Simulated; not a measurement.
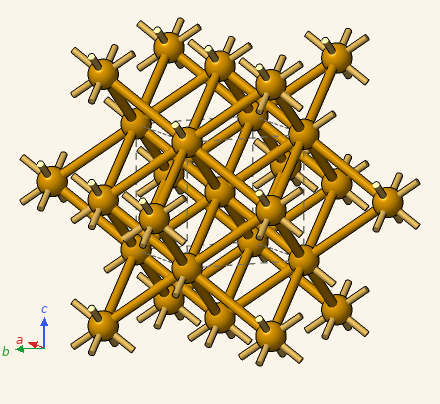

The picture shows a finite piece of the underlying net of a crystal structure, nodes on the atoms' positions. Nodes are coloured by topological kind. Edges to nodes outside the piece are drawn as stubs.

Question: Classify the net: periodicity, connectivity, name.

Answer: A uninodal 8-connected, three-periodic net. It is the bcu net, known from CsCl and the body-centred cubic metals.

Question: Give point symbol and coordination sequence.

Answer: 4^24.6^4, sequence 8, 26, 56, 98, 152, 218.

Where the net comes from. NiHg₄ (space group Im-3m, No. 229). Coordinates: coordinates from a relaxation with the program, DFT PBE, scalar-relativistic, plane waves, PAW. Bonds are taken as Hg–Ni below 3 Å. Atoms with one bond or none are removed and atoms with two bonds are replaced by edges, until no such atom is left. Ni is an 8-connected node. Hg becomes part of the edges.

A run of the PBE cell relaxation behind this (5 atoms in its input) took 46 s of wall time on one thread of Arm Neoverse V2. The host was shared, and the program was a development build.
